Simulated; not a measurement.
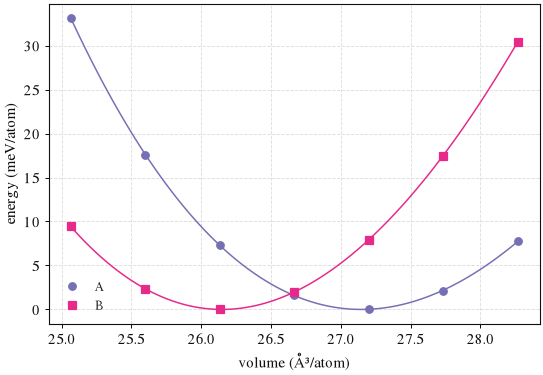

The figure compares two calculations of the energy against volume, each curve from its own zero. The first is for Sb, space group Fm-3m (No. 225).

The cell holds 1 atom.

How it was computed, with an electronic-structure code: plane-wave DFT, no spin polarisation; energies at scaled volumes of the given cell, shape and fractions fixed, counted from the fit's minimum, third-order Birch-Murnaghan fit. Level: PBEsol.

k mesh 10×10×10; occupations Fermi–Dirac; smearing width 0.05 eV; potentials built-in PAW; wave cutoff 420 eV; density cutoff 1680 eV.

In the second, the level changes from PBEsol to r2SCAN. The second calculation uses wave cutoff 500.0 eV.

Which of A and B is the second calculation, and what did the change do?

Answer. A. The equilibrium volume rises from 26.15 to 27.15 Å³/atom (+3.8 %) and the bulk modulus falls from 63.5 to 57.6 GPa (−9.3 %).

V0 and the bulk modulus come from third-order Birch–Murnaghan fits.

Wall times: PBEsol single point (7 runs), 0.69 to 0.85 s each; r2SCAN single point (7 runs), 1.2 to 1.8 s each; PBEsol equation of state, 5.2 s; r2SCAN equation of state, 10 s. They ran on 2 threads of AMD EPYC 7R43 (Zen 3). This isn't a like-for-like benchmark. The hosts were shared, and the program was a development build.
